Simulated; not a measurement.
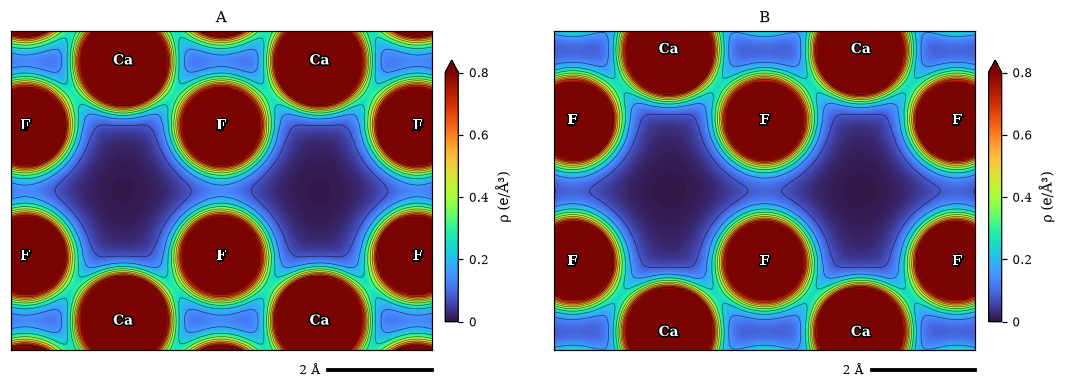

CaF$_{2}$. The valence electron density of two cells that differ in size and shape, on the (011̄) plane of each (indices in the axes of the calculation cell), at one length scale and on one colour scale: B has 12.5 Å³ an atom and A 12.0.

Space group I4/mmm.

These are results of an electronic-structure code, DFT PBE, scalar-relativistic, plane waves, PAW, not measurements.

The larger cell:

```
Ca F
1.0
     0.00000    2.73125    2.51275
     2.73125    0.00000    2.51275
     2.73125    2.73125    0.00000
Ca F
1 2
Direct
  0.00000 0.00000 0.00000
  0.25000 0.25000 0.25000
  0.75000 0.75000 0.75000
```

The smaller cell: a = 3.792 Å, b = 3.792 Å, c = 3.554 Å, α = 62.06°, β = 62.06°, γ = 55.88°.

What changes from the larger cell to the smaller?

Answer. From the larger cell to the smaller, the shortest Ca–F contact goes from 2.30 to 2.27 Å, and the density at its midpoint from 0.26 to 0.28 e/Å³; the pressure goes from 11 to 17 GPa.

Of two timed runs behind this (PBE single point; inputs of 3 atoms), the shorter took 3 s of wall time and the longer 3.2 s, on one thread of Arm Neoverse V1. The hosts were shared, and the program was a development build.
